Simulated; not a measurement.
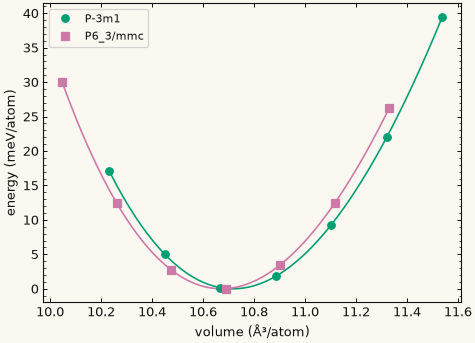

Computed with an electronic-structure code: plane-wave DFT, collinear spins; energies at scaled volumes of the given cell, shape and fractions fixed, counted from the fit's minimum, third-order Birch-Murnaghan fit. Level: r2SCAN, collinear spin.

| setting | value |
| --- | --- |
| occupations | Fermi–Dirac |
| smearing width | 0.05 eV |
| potentials | built-in PAW |
| wave cutoff | 500 eV |
| density cutoff | 2000 eV |

Caption: Energy against volume, with one curve for each structure, for Co. Each energy curve has its own zero, so the curves don't rank the structures.

Settings that differ: P-3m1: k mesh 12×12×7; P6_3/mmc: k mesh 12×12×4.

The fitted equilibrium volumes, smallest first, are P6_3/mmc 10.672, P-3m1 10.718 Å³/atom. The fitted bulk moduli, smallest first, are P-3m1 229.1, P6_3/mmc 233.2 GPa.

Caveats: state may lie high; the atomic fractions, and in a volume scan the shape, are frozen while scaling, which makes layered, chain and framework solids too stiff.

Run times: of two timed runs behind this (r2SCAN equation of state; inputs of 2 to 4 atoms), the shorter needed 1.7 min of wall time and the longer 4.4 min, on 2 threads of Arm Neoverse V2 or Intel Xeon Platinum 8488C (Sapphire Rapids). The hosts were shared, and the program was a development build.
